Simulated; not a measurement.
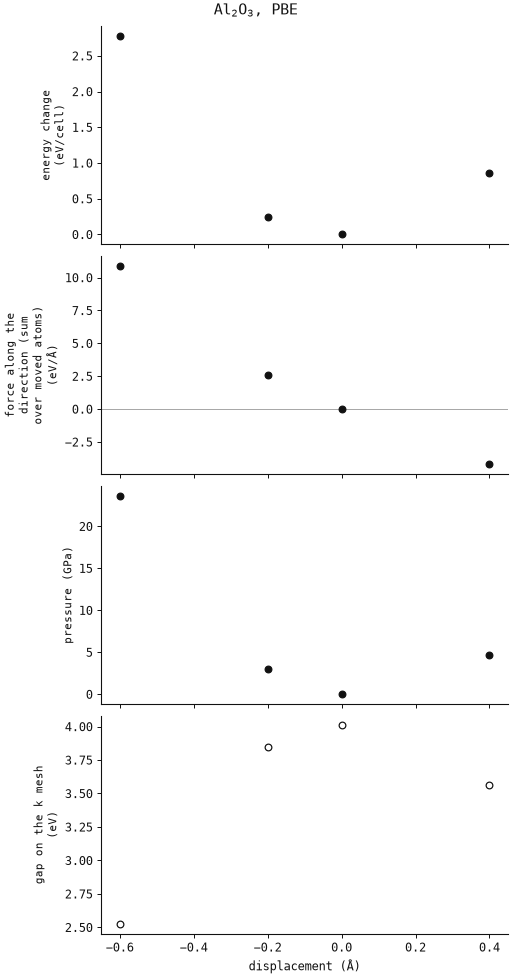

The plot gives the computed energy change, force along the direction (sum over moved atoms), pressure and gap on the k mesh against displacement for Al₂O₃, space group R3m (No. 160).

Starting cell:
```yaml
crystal:
  lattice:
    - [1.51740, 0.87607, 5.83508]
    - [-1.51740, 0.87607, 5.83508]
    - [0.00000, -1.75214, 5.83508]
  atoms:
    - { symbol: Al, position: [0.80705, 0.80705, 0.80705] }
    - { symbol: Al, position: [0.30681, 0.30681, 0.30681] }
    - { symbol: O, position: [0.97180, 0.97180, 0.97180] }
    - { symbol: O, position: [0.41787, 0.41787, 0.41787] }
    - { symbol: O, position: [0.19346, 0.19346, 0.19346] }
```

Calculation: one atom of a crystal moved along a line, all else fixed, by plane-wave density functional theory with PAW datasets, free energies less that of the undisturbed cell, pressure positive in compression; scalar-relativistic. Level: PBE, no spin polarisation.

wave cutoff 420 eV; k mesh 12×12×12; occupations Gaussian; smearing width 0.05 eV; k shift (0, 0, 0) (mesh steps); start relaxed; moved atom 5; direction (0.5774, 0.5774, 0.5774) (Cartesian unit vector).

> Does the undistorted structure sit at the bottom of the curve?

Yes: the energy rises on both sides of the starting structure, which is therefore a minimum along this path.

> How does the force along the direction (sum over moved atoms) vary with displacement?

It falls from 10.9 eV/Å at displacement −0.6 Å to −4.2 eV/Å at 0.4 Å, and changes sign near 0.0 Å.

> Read off the course of the pressure.

It goes from 23.7 GPa at displacement −0.6 Å to 4.6 GPa at 0.4 Å, not monotonically, with a low of 0.0 GPa at 0.0 Å.

> Does the gap close anywhere in the range?

It stays open and runs from 2.526 eV at displacement −0.6 Å to 3.566 eV at 0.4 Å, with its largest value, 4.008 eV, at 0.0 Å.

Run times: 4 of the runs behind this (PBE single point; inputs of 5 atoms) needed 23 s to 2.8 min of wall time each, on one thread of Arm Neoverse N1. Launch command: `dft run input.yaml --threads 1 --pin off --max-ram 2560MiB --backend cpu --events-out ev --progress --plain --runs-dir out`. The hosts were shared with other jobs. The program was a development build.
